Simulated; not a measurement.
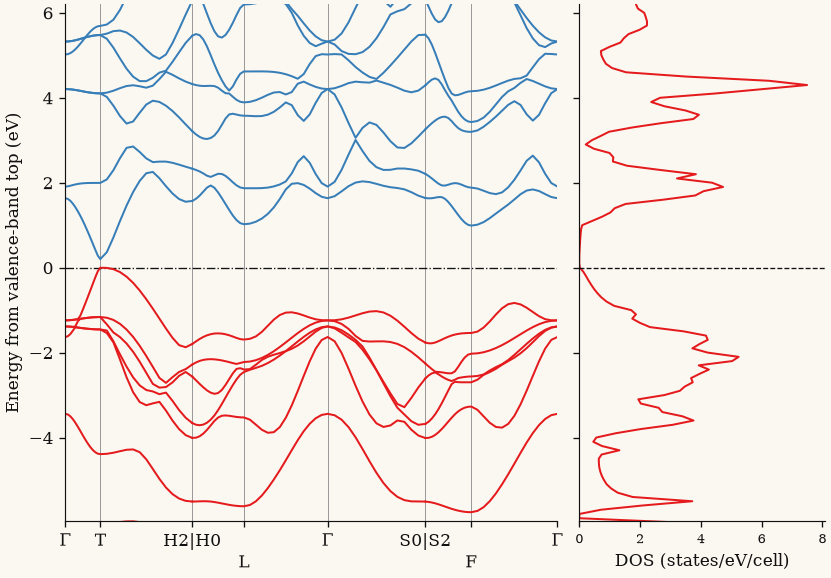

Band structure and density of states. Energies are counted from the top of the valence band.

Which of these calculations gave it?
A. InSe, space group R3m (No. 160), 4 atoms in the cell; PBEsol
B. Ca₃GeN, space group Pm-3m (No. 221), 5 atoms in the cell; r2SCAN
C. FePt, space group P4/mmm (No. 123), 2 atoms in the cell; PBE

Answer. A. A semiconductor. The gap along this path is 0.20 eV and direct: both edges lie at T. The top valence level at T is a single band, not degenerate (spin aside). The top valence band spans 1.9 eV and the lowest conduction band 2.1 eV. A rhombohedral lattice: the path Γ–T–H2|H0–L–Γ–S0|S2–F–Γ runs through the special points of its Brillouin zone.

Method: DFT PBEsol, scalar-relativistic, plane waves, PAW, no spin polarisation, 12×12×12 k mesh, 420 eV cutoff, Gaussian smearing of 0.02 eV.

Time and hardware: 3 timed runs behind this (inputs of 2 to 5 atoms) needed 62 s to 7.5 min of wall time each, on one thread of Arm Neoverse V1 or Arm Neoverse V2 (where recorded). Some hosts were shared, so the times are rough. The program was a development build.
